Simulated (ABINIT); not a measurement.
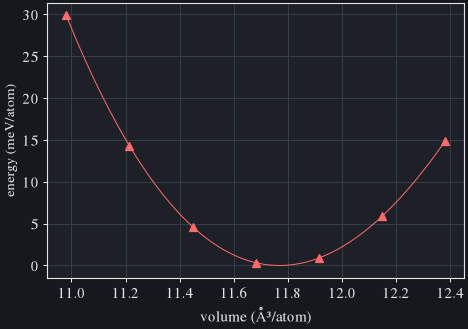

The figure shows the energy against volume.

Method: plane-wave DFT, no spin polarisation; energies at scaled volumes of the given cell, shape and fractions fixed, counted from the fit's minimum, third-order Birch-Murnaghan fit (ABINIT 10.8.3). Level: PBE.

> For which of these solids was it computed?
A. Al, Fm-3m (No. 225)
B. AlN, F-43m (No. 216)
C. BP, F-43m (No. 216)

C, BP: energy from 0.33 meV/atom to 29.90 meV/atom, V0 11.77 Å³/atom, B0 162 GPa. The others give: AlN, energy from 0.04 meV/atom to 48.00 meV/atom, V0 10.65 Å³/atom, B0 193 GPa; Al, energy from 0.28 meV/atom to 17.23 meV/atom, V0 16.46 Å³/atom, B0 79.7 GPa.

For Al, limits of the calculation: pressures at fixed basis lie under the slope of the energies.

For AlN, limits of the calculation: pressures at fixed basis lie under the slope of the energies.

For BP, limits of the calculation: pressures at fixed basis lie under the slope of the energies.

Cost: 3 timed runs behind this (PBE equation of state) took 20 s to 1.9 min of wall time each, on one thread of Arm Neoverse V1. Launch command: `abinit run.abi > log 2>&1`. The hosts were shared with other jobs.
